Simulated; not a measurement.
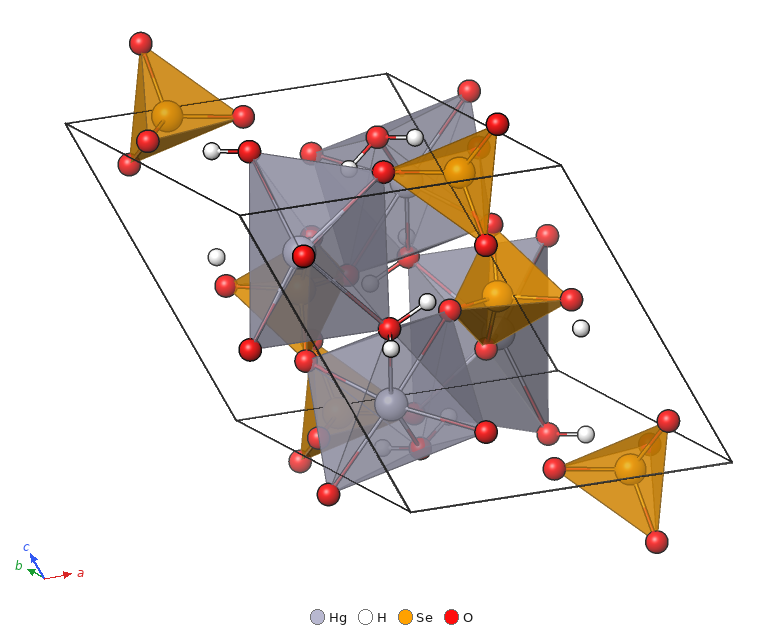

We look at a polyhedral model of the crystal from a general direction. One conventional unit cell is outlined, and atoms on its boundary appear in each equivalent place. Some neighbours outside the box are added. Cell: a = 7.745 Å, b = 7.717 Å, c = 8.248 Å, α = 90.00°, β = 119.96°, γ = 90.00°.

Chemical formula HgH2SeO5. It belongs to space group P2_1/c (No. 14) and has a primitive monoclinic lattice. Counting shared atoms by their share gives 4 Hg, 8 H, 4 Se, 20 O, or 36 atoms. About every Hg there are six O at about 2.3 to 2.5 Å. The H atoms are each bonded to one O at about 1.0 Å. Se is coordinated by four O in a tetrahedral arrangement at about 1.6 Å. Taking every contact within bonding distance, one finds O 2 to 4 (mean 2.4). The bonds build a three-dimensional framework.

The structure comes from a structure as deposited in the Crystallography Open Database. Earlier steps of the study may have refined or changed the cell and positions. It went into a calculation with the program.

At this level of theory the cell isn't at rest (compressed, at 8 GPa and force components up to 1.1 eV/Å), so its distances can differ from those at equilibrium, the more so the softer the solid.

The run behind this (36 atoms in its input) took 35 s on 4 threads of Arm Neoverse V2. Command: `dft run input.yaml --threads 4 --pin off --max-ram 8192MiB --backend cpu --events-out ev --progress --plain --runs-dir out`. The host was shared, and the program was a development build.
